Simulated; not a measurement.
Ti₃Al₅ (8 atoms in the cell, total charge +6), run with an electronic-structure code.

```
crystal:
  lattice:
    - [3.8854354518, 0.0, 0.0]
    - [0.0, 4.0017892621, 0.0]
    - [0.0, 0.0, 8.052437224]
  atoms:
    - { symbol: Ti, position: [0.0028934713, 0.5122497456, 0.2555673745] }
    - { symbol: Ti, position: [0.0097099727, 0.5161225811, 0.7295111202] }
    - { symbol: Ti, position: [0.505767419, 0.4865894566, -0.0058420201] }
    - { symbol: Al, position: [0.0357203066, 0.0021983963, 0.0032966034] }
    - { symbol: Al, position: [-0.0149543292, -0.0128790928, 0.4958860918] }
    - { symbol: Al, position: [0.5073247668, 0.5180909206, 0.5093688011] }
    - { symbol: Al, position: [0.4694040071, -0.0125907467, 0.2550449238] }
    - { symbol: Al, position: [0.4841343857, -0.0097812606, 0.7571671052] }
basis:
  ecutwfc: 420
kpoints:
  mp_grid: { grid: [10, 10, 6] }
hamiltonian:
  xc: pbesol
scf:
  occupations: { method: gaussian, width: 0.15 }
  max_iter: 50
output:
  forces: true
  eigenvalues: true
  stress: true
total_charge: 6
```

Launched with:
```bash
dft run input.yaml --threads 2 --pin off --max-ram 5120MiB --backend cpu --events-out ev --progress --plain --runs-dir out
```

### What does the convergence history look like?

Converged, in 14 iterations. The residual comes down, with one marked jump up, by a factor of about 4, at step 4. The input holds a fault (a charge that the system can't hold). The SCF closed all the same, which doesn't make the results meaningful for the real system.

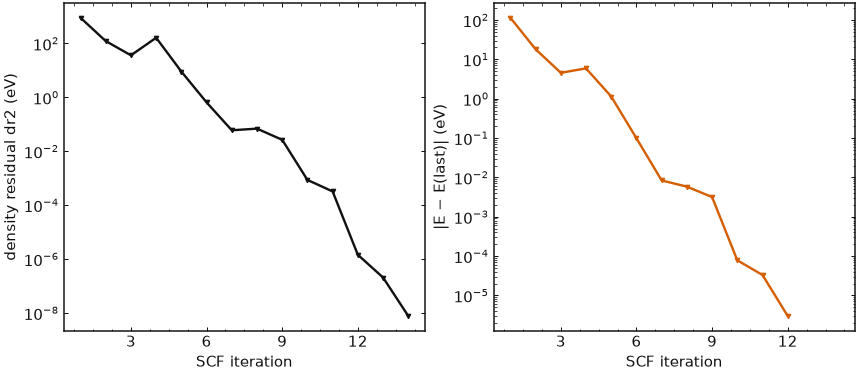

SCF iterations of a calculation: density residual dr2, distance of the Harris–Foulkes energy from its last value. Energy differences below 3 × 10⁻⁶ eV aren't drawn. The starting density is a sum of atomic densities corrected by a trained network.

Time and hardware: the run behind this (8 atoms in its input) took 1.9 min of wall time on 2 threads of Arm Neoverse V2, with a peak memory of 1 GiB. The host was shared, so the time is rough. The program was a development build.
